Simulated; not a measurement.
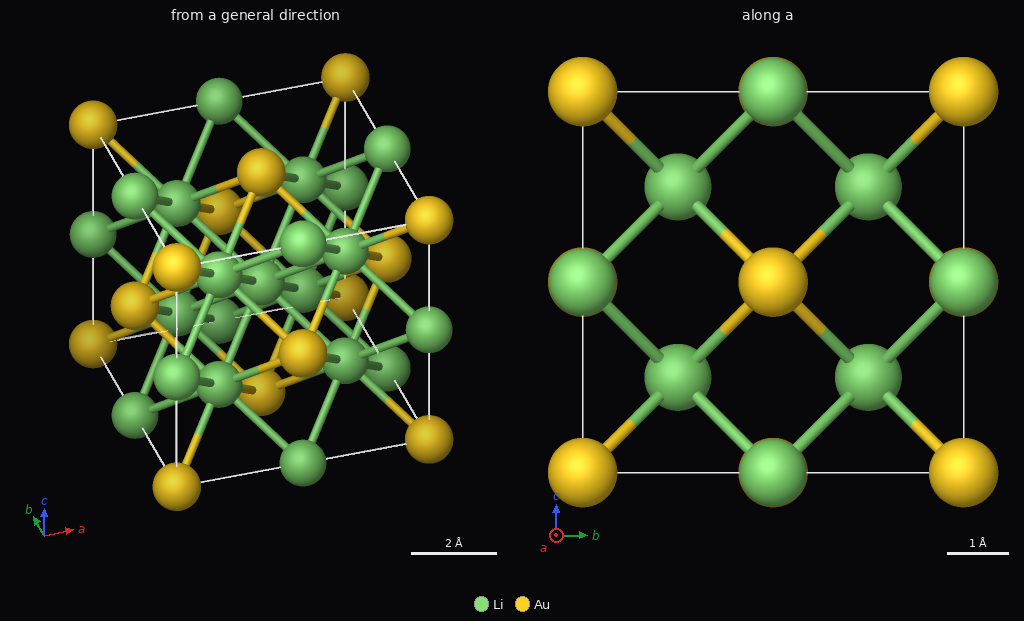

This ball-and-stick model is shown from a general direction and along the a axis. The parallelepiped is the conventional unit cell.

Unit-cell dimensions: a = 6.28 Å, b = 6.28 Å, c = 6.28 Å, α = 90.00°, β = 90.00°, γ = 90.00°.

> What ratio of elements does the structure have?

Li3Au. The cell holds 12 Li, 4 Au, counting shared atoms by their share.

> Identify the Bravais lattice.

Face-centred cubic.

> Give the space group.

Fm-3m (No. 225), with Li on 8c, Li on 4b and Au on 4a.

> What is the name of this structure type?

D0₃ (BiF₃ or Fe₃Al type).

> How far does the bonding extend?

The bonds build a three-dimensional framework.

It goes back to a structure as deposited in the Crystallography Open Database. The cell was then strained or its atoms displaced on purpose. The program was used for an electronic-structure calculation on it.

Cost: the run behind this (4 atoms in its input) took 5.2 s of wall time on one thread of Arm Neoverse V2, with a peak memory of 0.4 GiB. The host was shared, and the program was a development build.
